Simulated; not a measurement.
## InGaN₂: 8 runs along one coordinate

System: InGaN₂ (Cm, 4 atoms in the cell).
Method: DFT PBEsol, scalar-relativistic, plane waves, PAW, no spin polarisation.

The 8 runs differ only in the geometry, by a strain of the cell at fixed fractional positions. Against run 4, the strain is εyy = η. The structure derives from a Materials Project entry.

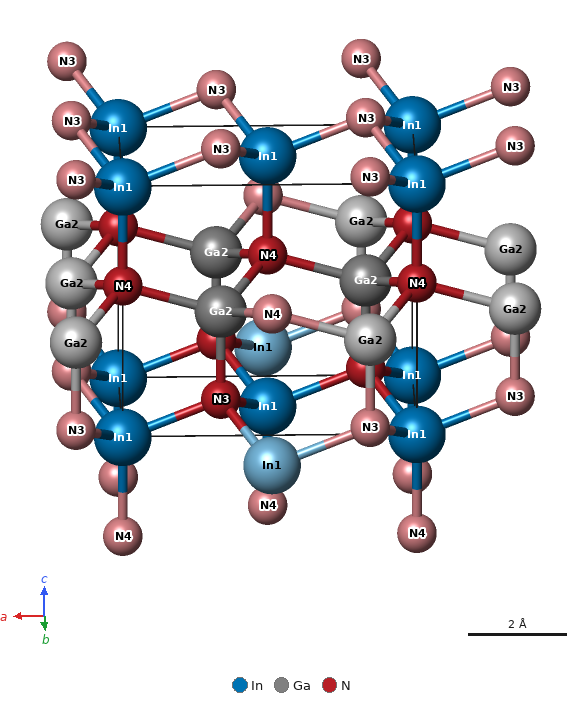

Figure 1. The structure of run 4 (ball-and-stick view of the cell 2 times as large as that of the calculation, set on its symmetry axes, seen at an oblique angle; neighbours outside the cell are drawn fainter; atoms are numbered from 1 in the order of the input).

### Input of run 4
```yaml
crystal:
  lattice:
    - [3.3535558111, 0.0, 0.0]
    - [-1.6767779056, 3.0131744452, 0.0]
    - [0.0, 0.0, 5.4997131162]
  atoms:
    - { symbol: In, position: [0.0, 0.0, 0.9971100051] }
    - { symbol: Ga, position: [0.6666666667, 0.3333333333, 0.4959163618] }
    - { symbol: "N", position: [0.6666666667, 0.3333333333, 0.1460088809] }
    - { symbol: "N", position: [0.0, 0.0, 0.6025637522] }
basis:
  ecutwfc: 420
kpoints:
  mp_grid: { grid: [12, 12, 6] }
hamiltonian:
  xc: pbesol
scf:
  occupations: { method: gaussian, width: 0.03 }
output:
  forces: true
  stress: true
  eigenvalues: true
```

Command:
```bash
dft run input.yaml --threads 1 --pin off --max-ram 2560MiB --backend cpu --events-out ev --progress --plain --runs-dir out
```

Lattice vectors (Å) and fractional positions of run 4:
```
   3.353556    0.000000    0.000000
  -1.676778    3.013174    0.000000
   0.000000    0.000000    5.499713
In  0.000000  0.000000  0.997110
Ga  0.666667  0.333333  0.495916
N   0.666667  0.333333  0.146009
N   0.000000  0.000000  0.602564
```

Run 2 differs from it as follows:
```diff
-    - [-1.6767779056, 3.0131744452, 0.0]
+    - [-1.6767779056, 2.686444686, 0.0]
```

### Results, with one run withheld

| run | strain parameter η (%) | free energy per atom, from the lowest run given (meV) | pressure (GPa) | gap on the mesh (eV) |
| --- | --- | --- | --- | --- |
| 1 | −14.4578 | 209.59 | 27.03 | 0.28 |
| 2 | −10.8434 | ? | ? | ? |
| 3 | −7.2289 | 3.63 | 6.68 | 0.32 |
| 4 | 0.0000 | 0.00 | −5.04 | 0.12 |
| 5 | 3.6145 | 44.64 | −8.78 | 0.04 |
| 6 | 7.2289 | 109.37 | −11.56 | 0.03 |
| 7 | 9.0313 | 147.29 | −12.64 | 0.03 |
| 8 | 10.8434 | 188.36 | −13.57 | 0.02 |

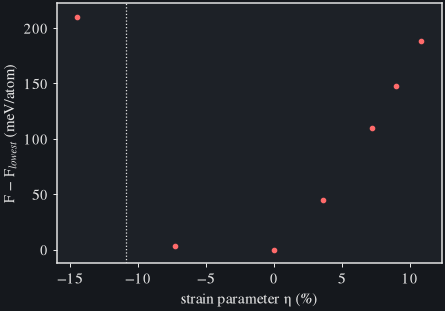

Figure 2. Free energy per atom of the runs given; the dotted line marks run 2.

Estimate the energy of run 2 from the others.

A cubic polynomial in the coordinate, fitted to the 7 runs given, misses them by at most 1.80 meV per atom. With x = η − 1.2902, it reads F = 11.826 + 11.916 x + 1.0054 x² − 0.034771 x³ (meV per atom). At run 2 it gives 77.37 meV per atom, and the run itself gives 73.93. The fit has its minimum at η = −3.4635 %. So low a polynomial doesn't follow these energies more closely. The gap on the mesh lies between 0.02 eV (run 8) and 0.32 eV (run 3); run 2 has 0.31 eV. These are gaps of this functional on this mesh, which can miss the band edges; they aren't the measured gap.

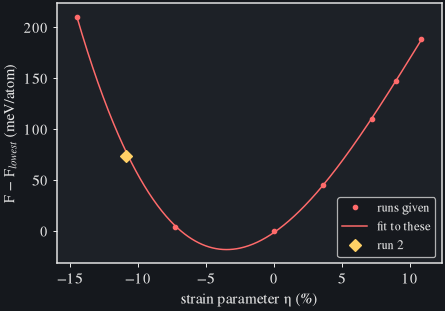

Figure 3. The fit and the withheld run.

### Output, shortened to warnings, some set-up lines, iterations and results (run 2)
```
Basis set: ecut = 420 eV, 963 PW (Γ), exchange–correlation on 48×48×80 points (8 copies of the dense FFT grid, shifted against one another)
Symmetry: 2 space group operations
k-points: 242 of 864 (time reversal used)
Initial density: superposition of atomic densities (neutral atoms: chi_scale 0, normalization atom), corrected by the library's trained network
[...]
SCF iter   1: F=—  HF=-10026.085107 eV  |F-HF|=—  |Δ(HF+E_count)|=         —  Δρ=1.36e-2  dr2=9.47e-2  ethr=1.77e-3  ⟨swp⟩=6.0  Hψ=23639  notcnv=0
SCF iter   2: F=—  HF=-10026.059515 eV  |F-HF|=—  |Δ(HF+E_count)|=   2.56e-2  Δρ=2.37e-3  dr2=2.38e-3  ethr=2.63e-4  ⟨swp⟩=2.0  Hψ=9013  notcnv=0
SCF iter   3: F=—  HF=-10026.059031 eV  |F-HF|=—  |Δ(HF+E_count)|=   4.84e-4  Δρ=1.03e-3  dr2=4.57e-4  ethr=6.62e-6  ⟨swp⟩=2.7  Hψ=9393  notcnv=0
SCF iter   4: F=—  HF=-10026.058990 eV  |F-HF|=—  |Δ(HF+E_count)|=   4.17e-5  Δρ=3.57e-4  dr2=6.51e-5  ethr=1.27e-6  ⟨swp⟩=2.1  Hψ=9688  notcnv=0
SCF iter   5: F=—  HF=-10026.058990 eV  |F-HF|=—  |Δ(HF+E_count)|=   1.10e-7  Δρ=1.42e-4  dr2=9.14e-6  ethr=1.81e-7  ⟨swp⟩=2.0  Hψ=9232  notcnv=0
SCF iter   6: F=—  HF=-10026.058990 eV  |F-HF|=—  |Δ(HF+E_count)|=   3.85e-8  Δρ=4.30e-5  dr2=7.55e-7  ethr=2.54e-8  ⟨swp⟩=2.0  Hψ=9271  notcnv=0
SCF iter   7: F=—  HF=-10026.058990 eV  |F-HF|=—  |Δ(HF+E_count)|=   5.68e-7  Δρ=2.28e-5  dr2=2.25e-7  ethr=2.78e-10  ⟨swp⟩=6.0  Hψ=25330  notcnv=0
SCF iter   8: F=-10026.058990 eV  HF=-10026.058990 eV  |F-HF|=6.68e-9  |Δ(HF+E_count)|=   8.85e-8  Δρ=4.91e-6  dr2=1.00e-8  ethr=2.78e-10  ⟨swp⟩=4.6  Hψ=19486  notcnv=0
SCF 1 converged in 8 iterations: F = -10026.058990 eV  dr2 = 1.00e-8
SCF converged after 8 iterations
Free energy (F): -10026.058990 eV
Harris-Foulkes:  -10026.058990 eV  (|F-HF|=6.68e-9)
Internal energy: -10026.058990 eV  (E = F + TS)
E sigma→0 (E₀):  -10026.058990 eV
Fermi energy:    11.286832 eV
--- Per-component energies (eV) ---
  E_band       = 28.211743
  E_kinetic    = 626.853859
  E_local      = -3137.043652  (includes V_loc(G=0)·N_el)
  E_nonlocal   = 892.900746
  E_hartree    = 1360.546992
  E_xc         = -401.792378
  E_vxc        = -311.401000  (∫ρ·V_xc dr)
  E_paw        = -6286.013027  (= ΣΔE_a)
  E_vpaw       = -764.193160  (= ΣTr[D̂ρ^β])
  E_aug_tail   = 0.000120  (compensation charges beyond the density's cutoff)
  E_ewald      = -3082.666728
  E_core_change = 1.155078  (= ΣΔE_core)
  E_smearing   = -0.000000  (= −TS)
  E_closure    = -0.000000  (closes the sum)
  Σ components = -10026.058990   (vs F -10026.058990, Δ=0.00e0)
--- Forces (eV/Å), atoms counted from 1 ---
  atom   1  In    -0.00000000     1.44620293    -1.03919972
  atom   2  Ga     0.00000000    -0.70291139    -0.34267829
  atom   3  N      0.00000000    -1.52058507     0.99141108
  atom   4  N     -0.00000000     0.77730178     0.39048769
  max |Σ_I F_I| component: 2.08e-5 eV/Å
--- Stress (GPa, compression-positive) ---
        8.683854      -0.000000       0.000000
       -0.000000      31.921134      -2.160831
        0.000000      -2.160832       5.855631
  P = ⅓ Tr σ = 15.4869 GPa (154.869 kbar)
```

Time and hardware: 8 timed runs behind this (PBEsol single point; inputs of 4 atoms) needed 19 to 29 s of wall time each (median 24 s), on one thread of Intel Xeon 6975P-C (Granite Rapids). The hosts were shared, and the program was a development build.
